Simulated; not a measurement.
## What a change does: single-point calculation on Rh

System: Rh (1 atom in the cell).
Method of run A: DFT LDA, scalar-relativistic, plane waves, PAW, PAW set soft_1, no spin polarisation.

The structure derives from an entry of the Crystallography Open Database. Text and figures count atoms from 1; the logs count them from 0 in places.

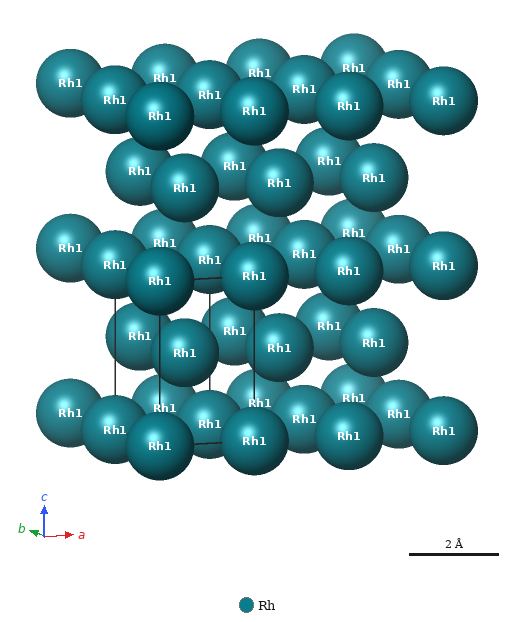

Fig. 1: The input geometry (spheres-only view of the cell 2 times as large as that of the calculation, set on its symmetry axes, repeated 3 × 2 × 2, seen slightly off an axis; atoms are numbered from 1 in the order of the input).

## Input, run A
```yaml
crystal:
  lattice:
    - [-0.1877035262, 1.8019538512, 1.8770352617]
    - [1.8019538512, -0.1877035262, 1.8770352617]
    - [1.6142503251, 1.6142503251, 0.0]
  atoms:
    - { symbol: Rh, position: [0.0, 0.0, 0.0] }
basis:
  ecutwfc: 420
kpoints:
  mp_grid: { grid: [20, 20, 20] }
hamiltonian:
  xc: lda
  pseudopotentials: { kind: paw, paw: { folder: soft_1 } }
scf:
  occupations: { method: gaussian, width: 0.15 }
output:
  forces: true
  stress: true
  eigenvalues: true
```

Command:
```bash
dft run input.yaml --threads 1 --pin off --max-ram 2048MiB --backend cpu --events-out ev --progress --plain --runs-dir out
```

Hardware: 1 thread of Arm Neoverse N1, 98 GiB of memory available, shared host.

## Output, shortened to warnings, some set-up lines, iterations and results (run A)
```
Warning: [file] the record states the generating functional pbe (its physics header spells it `PBE`), which answers neither for hamiltonian.xc's functional nor for the lda family's — results may be inconsistent (PPs are generated against a specific XC)
Basis set: ecut = 420 eV, 229 PW (Γ)
Symmetry: 8 space group operations
k-points: 1166 of 8000
Initial density: superposition of atomic densities (chi_scale 0.1, normalization cell)
[...]
SCF iter   1: F=—  HF=-6278.429815 eV  |F-HF|=—  |Δ(HF+E_count)|=         —  Δρ=1.15e-1  dr2=1.30e0  ethr=3.10e-3  ⟨swp⟩=5.0  Hψ=79992  notcnv=0
SCF iter   2: F=—  HF=-6278.033246 eV  |F-HF|=—  |Δ(HF+E_count)|=   3.97e-1  Δρ=4.77e-2  dr2=1.90e-1  ethr=3.10e-3  ⟨swp⟩=2.8  Hψ=34369  notcnv=0  defer=324
SCF iter   3: F=—  HF=-6277.978988 eV  |F-HF|=—  |Δ(HF+E_count)|=   5.43e-2  Δρ=8.23e-3  dr2=2.46e-3  ethr=1.12e-3  ⟨swp⟩=2.1  Hψ=24405  notcnv=0  defer=324
SCF iter   4: F=—  HF=-6277.980951 eV  |F-HF|=—  |Δ(HF+E_count)|=   1.96e-3  Δρ=1.03e-3  dr2=5.45e-5  ethr=1.45e-5  ⟨swp⟩=2.1  Hψ=22581  notcnv=0  defer=320
SCF iter   5: F=—  HF=-6277.980956 eV  |F-HF|=—  |Δ(HF+E_count)|=   5.98e-6  Δρ=2.04e-4  dr2=2.62e-6  ethr=3.21e-7  ⟨swp⟩=2.8  Hψ=25478  notcnv=0  defer=319
SCF iter   6: F=-6277.980956 eV  HF=-6277.980956 eV  |F-HF|=1.07e-9  |Δ(HF+E_count)|=   9.96e-8  Δρ=1.33e-5  dr2=9.86e-9  ethr=5.88e-10  ⟨swp⟩=4.3  Hψ=66958  notcnv=0
SCF 1 converged in 6 iterations: F = -6277.980956 eV  dr2 = 9.86e-9
SCF converged after 6 iterations
Free energy (F): -6277.980956 eV
Harris-Foulkes:  -6277.980956 eV  (|F-HF|=1.07e-9)
Internal energy: -6277.965907 eV  (E = F + TS)
E sigma→0 (E₀):  -6277.973431 eV
Entropy (-TS):   -0.015050 eV (-15.050 meV/atom)
Fermi energy:    26.060836 eV
--- Per-component energies (eV) ---
  E_band       = -30.294671
  E_kinetic    = 545.856908
  E_local      = -1344.821867  (includes V_loc(G=0)·N_el)
  E_nonlocal   = 305.692573
  E_hartree    = 507.077579
  E_xc         = -203.277370
  E_vxc        = -256.273236  (∫ρ·V_xc dr)
  E_paw        = -3481.872589  (= ΣΔE_a)
  E_vpaw       = -294.901998  (= ΣTr[D̂ρ^β])
  E_aug_tail   = -0.000004  (compensation charges beyond the density's cutoff)
  E_ewald      = -2607.243621
  E_core_change = 0.622482  (= ΣΔE_core)
  E_smearing   = -0.015050  (= −TS)
  E_closure    = -0.000000  (closes the sum)
  Σ components = -6277.980956   (vs F -6277.980956, Δ=0.00e0)
--- Forces (eV/Å), atoms counted from 1 ---
  atom   1  Rh    -0.00000000     0.00000000     0.00000000
  max |Σ_I F_I| component: 9.86e-32 eV/Å
--- Stress (GPa, compression-positive) ---
       72.460797      69.668296       0.000000
       69.668296      72.460797       0.000000
        0.000000       0.000000      26.393596
  P = ⅓ Tr σ = 57.1051 GPa (571.051 kbar)
```

The input of run B differs as follows (lines with − go, lines with + come):
```diff
+  convergence: { dr2_threshold: 1.0e-16 }
+  max_iter: 100
```

Predict how the results change.

Both reach the same energy, so the change doesn't alter the result. The SCF takes 11 iterations against 6.

## Output, shortened to warnings, some set-up lines, iterations and results (run B)
```
Warning: [file] the record states the generating functional pbe (its physics header spells it `PBE`), which answers neither for hamiltonian.xc's functional nor for the lda family's — results may be inconsistent (PPs are generated against a specific XC)
Basis set: ecut = 420 eV, 229 PW (Γ)
Symmetry: 8 space group operations
k-points: 1166 of 8000
Initial density: superposition of atomic densities (chi_scale 0.1, normalization cell)
[...]
SCF iter   1: F=—  HF=-6278.429815 eV  |F-HF|=—  |Δ(HF+E_count)|=         —  Δρ=1.15e-1  dr2=1.30e0  ethr=3.10e-3  ⟨swp⟩=5.0  Hψ=79992  notcnv=0
SCF iter   2: F=—  HF=-6278.033246 eV  |F-HF|=—  |Δ(HF+E_count)|=   3.97e-1  Δρ=4.77e-2  dr2=1.90e-1  ethr=3.10e-3  ⟨swp⟩=2.8  Hψ=34369  notcnv=0  defer=324
SCF iter   3: F=—  HF=-6277.978988 eV  |F-HF|=—  |Δ(HF+E_count)|=   5.43e-2  Δρ=8.23e-3  dr2=2.46e-3  ethr=1.12e-3  ⟨swp⟩=2.1  Hψ=24405  notcnv=0  defer=324
SCF iter   4: F=—  HF=-6277.980951 eV  |F-HF|=—  |Δ(HF+E_count)|=   1.96e-3  Δρ=1.03e-3  dr2=5.45e-5  ethr=1.45e-5  ⟨swp⟩=2.1  Hψ=22581  notcnv=0  defer=320
SCF iter   5: F=—  HF=-6277.980956 eV  |F-HF|=—  |Δ(HF+E_count)|=   5.78e-6  Δρ=2.04e-4  dr2=2.62e-6  ethr=3.21e-7  ⟨swp⟩=2.8  Hψ=25267  notcnv=0  defer=320
SCF iter   6: F=—  HF=-6277.980957 eV  |F-HF|=—  |Δ(HF+E_count)|=   5.29e-7  Δρ=1.32e-5  dr2=9.72e-9  ethr=1.54e-8  ⟨swp⟩=2.1  Hψ=24202  notcnv=0  defer=320
SCF iter   7: F=—  HF=-6277.980956 eV  |F-HF|=—  |Δ(HF+E_count)|=   4.27e-7  Δρ=5.19e-6  dr2=2.49e-9  ethr=5.72e-11  ⟨swp⟩=2.0  Hψ=25019  notcnv=0  defer=319
SCF iter   8: F=—  HF=-6277.980956 eV  |F-HF|=—  |Δ(HF+E_count)|=  6.40e-10  Δρ=7.43e-7  dr2=4.24e-11  ethr=1.47e-11  ⟨swp⟩=2.5  Hψ=22293  notcnv=0  defer=319
SCF iter   9: F=—  HF=-6277.980956 eV  |F-HF|=—  |Δ(HF+E_count)|=  1.00e-11  Δρ=9.86e-8  dr2=1.54e-13  ethr=2.49e-13 (applied; sched 1.00e-12)  ⟨swp⟩=2.6  Hψ=22952  notcnv=0  …
SCF iter  10: F=—  HF=-6277.980956 eV  |F-HF|=—  |Δ(HF+E_count)|=  9.09e-13  Δρ=3.50e-9  dr2=4.05e-16  ethr=9.07e-16 (applied; sched 1.00e-12)  ⟨swp⟩=1.4  Hψ=16170  notcnv=0  …
SCF iter  11: F=-6277.980956 eV  HF=-6277.980956 eV  |F-HF|=1.82e-12  |Δ(HF+E_count)|=    0.00e0  Δρ=4.74e-10  dr2=1.55e-17  ethr=1.00e-12  ⟨swp⟩=4.1  Hψ=38168  notcnv=0
SCF 1 converged in 11 iterations: F = -6277.980956 eV  dr2 = 1.55e-17
SCF converged after 11 iterations
Free energy (F): -6277.980956 eV
Harris-Foulkes:  -6277.980956 eV  (|F-HF|=1.82e-12)
Internal energy: -6277.965907 eV  (E = F + TS)
E sigma→0 (E₀):  -6277.973431 eV
Entropy (-TS):   -0.015050 eV (-15.050 meV/atom)
Fermi energy:    26.060904 eV
--- Per-component energies (eV) ---
  E_band       = -30.293832
  E_kinetic    = 545.856587
  E_local      = -1344.819140  (includes V_loc(G=0)·N_el)
  E_nonlocal   = 305.691382
  E_hartree    = 507.075783
  E_xc         = -203.277437
  E_vxc        = -256.273327  (∫ρ·V_xc dr)
  E_paw        = -3481.871939  (= ΣΔE_a)
  E_vpaw       = -294.900896  (= ΣTr[D̂ρ^β])
  E_aug_tail   = -0.000004  (compensation charges beyond the density's cutoff)
  E_ewald      = -2607.243621
  E_core_change = 0.622482  (= ΣΔE_core)
  E_smearing   = -0.015050  (= −TS)
  E_closure    = 0.000000  (closes the sum)
  Σ components = -6277.980956   (vs F -6277.980956, Δ=0.00e0)
--- Forces (eV/Å), atoms counted from 1 ---
  atom   1  Rh    -0.00000000     0.00000000    -0.00000000
  max |Σ_I F_I| component: 1.48e-31 eV/Å
--- Stress (GPa, compression-positive) ---
       72.462249      69.669536       0.000000
       69.669536      72.462249       0.000000
        0.000000       0.000000      26.394958
  P = ⅓ Tr σ = 57.1065 GPa (571.065 kbar)
```

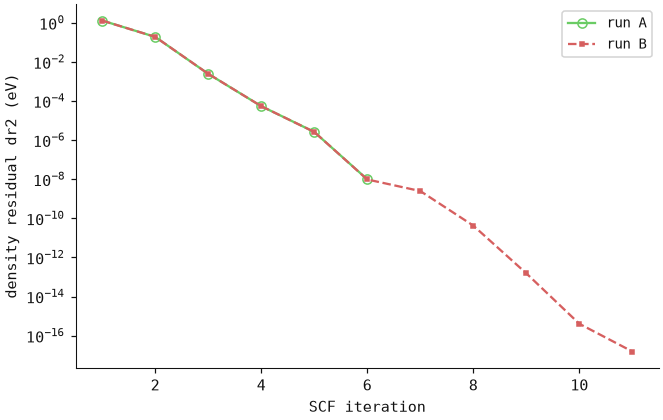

Fig. 2: Convergence of the two runs: density residual dr2 against the SCF iteration. Run A takes 6 iterations in all, and run B takes 11.

## The two runs side by side

```tsv
quantity	run A	run B
outcome	converged	converged
free energy per atom (eV)	−6277.9810	−6277.9810
energy per atom, smearing taken to zero (eV)	−6277.9734	−6277.9734
gap on the mesh (eV)	0.00	0.00
pressure (GPa)	57.11	57.11
largest force (eV/Å)	0.000	0.000
SCF iterations	6	11
irreducible k-points	1166	1166
plane waves at Γ	229	229
wall time (shared host)	19 s	24 s
```

For both runs: Warnings: the PAW datasets were made with another functional. For run B: The input was spoiled on purpose: an extremely tight threshold (`scf.convergence.dr2_threshold`). The threshold was met all the same, at the cost of more iterations.
